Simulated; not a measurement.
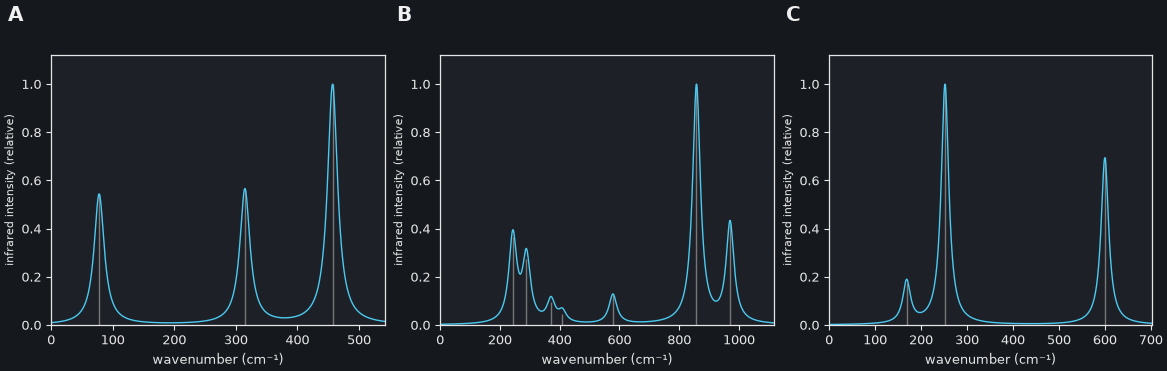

Each panel shows the infrared spectrum of the zone-centre phonons for one of these solids: HfO₂, P4_2/nmc (No. 137), 11.0 Å³/atom; HfSiO₄, I4_1/amd (No. 141), 10.8 Å³/atom; SrGeO₃, Pm-3m (No. 221), 11.0 Å³/atom.

Calculation: perturbation theory at the zone centre of a relaxed insulator, optical modes (intensities summed over a level), dielectric tensors and Born charges, a negative frequency is imaginary, spin-unpolarised plane waves. Level: PBEsol.

**Match the panels to the solids.**

A is HfO₂ (strongest line at 457.1, highest clear line at 457.1 cm⁻¹); B is HfSiO₄ (strongest line at 857.8, highest clear line at 970.2 cm⁻¹); C is SrGeO₃ (strongest line at 252.1, highest clear line at 600.0 cm⁻¹).

For SrGeO₃, limits of the calculation: response not fully shown to be converged on the k mesh.

Time and hardware: 3 timed runs behind this (PBEsol phonon) took 16 s to 9 min of wall time each, on 4 threads of various Arm Neoverse and Intel Xeon processors. The hosts were shared with other jobs. The program was a development build.
